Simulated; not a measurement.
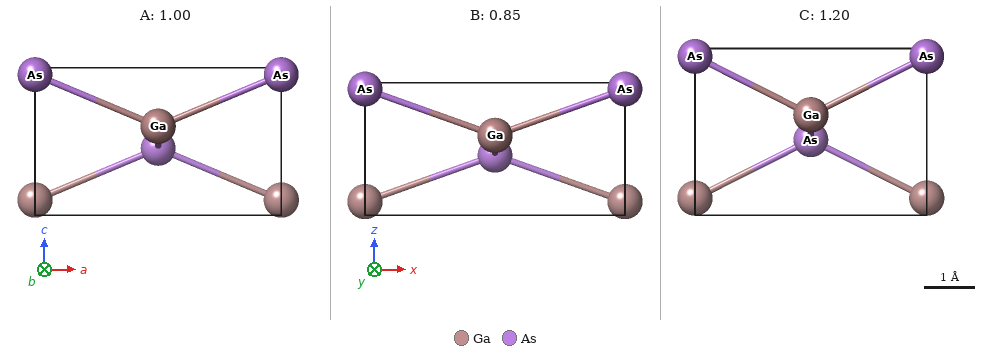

A scan of solid GaAs (Imm2): the ratio of the cell's length along z to its lengths across, counted as 1 for the reference, is changed at fixed volume (a c/a path), with the atoms kept at their fractional coordinates. x, y and z are the Cartesian axes of the input. A ball-and-stick model of the conventional cell (2 times the calculation's cell), seen along the b axis. Lengths and directions refer to the drawn axes.

The calculation used an electronic-structure code, DFT r2SCAN, scalar-relativistic, plane waves, PAW. Settings: plane-wave cutoff 500 eV; k-point mesh 20 × 20 × 20; occupations gaussian; smearing width 0.15 eV; no spin polarisation. Energies (free energies at the smearing named) are counted from the cell as listed in its source, which wasn't relaxed.

Order these geometries by energy, lowest first.

Answer. Lowest first: A (the relative ratio 1.00, 0.0 meV/atom), C (the relative ratio 1.20, 10.4 meV/atom), B (the relative ratio 0.85, 56.3 meV/atom). Over the whole scan: the lowest computed point lies at the relative ratio 1.00 (0.0 meV/atom). The end points stand at 56.3 meV/atom (0.85) and 10.4 meV/atom (1.20). The unrelaxed reference is under a pressure of −2.5 GPa. The distortion keeps the space group Imm2. At the relative ratio 1.20 the cell of the drawing goes a 4.956 → 4.664 Å, b 5.263 → 4.953 Å, c 2.970 → 3.353 Å.

Run times: 5 of the runs behind this (r2SCAN single point; inputs of 2 atoms) needed 3 to 3.2 min of wall time each (median 3.1 min), on one thread of Arm Neoverse V1. Launch command: `dft run input.yaml --threads 1 --pin off --max-ram 2560MiB --backend cpu --events-out ev --progress --plain --runs-dir out`. The hosts were shared, so the times are rough. The program was a development build.
